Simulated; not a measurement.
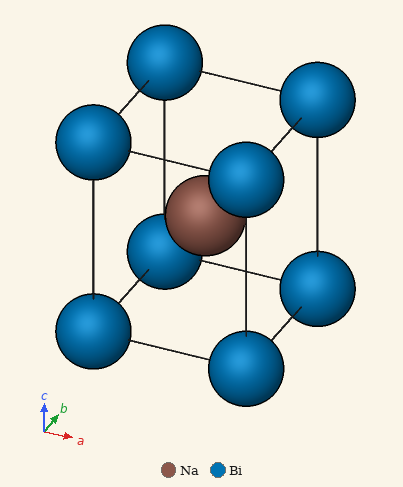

Structure drawing (spheres-only), viewed from a general direction. The edges of the conventional unit cell are marked.

The box has a = 3.501 Å, b = 3.501 Å, c = 4.604 Å, α = 90.00°, β = 90.00°, γ = 90.00°.

Q: What is the chemical formula?

A: NaBi. The cell holds 1 Na, 1 Bi, counting shared atoms by their share.

Q: Give the space group.

A: P4/mmm (No. 123), with Na on 1d and Bi on 1a.

Q: Which textbook structure type do you recognise?

A: CuAu (L1₀) type.

Origin of the cell: a structure listed in the Materials Project. The cell was then strained or its atoms displaced on purpose. It was the input of a calculation with the program.

The PBE single point behind this (2 atoms in its input) took 4.7 s of wall time on one thread of Arm Neoverse N1. The host was shared, and the program was a development build.
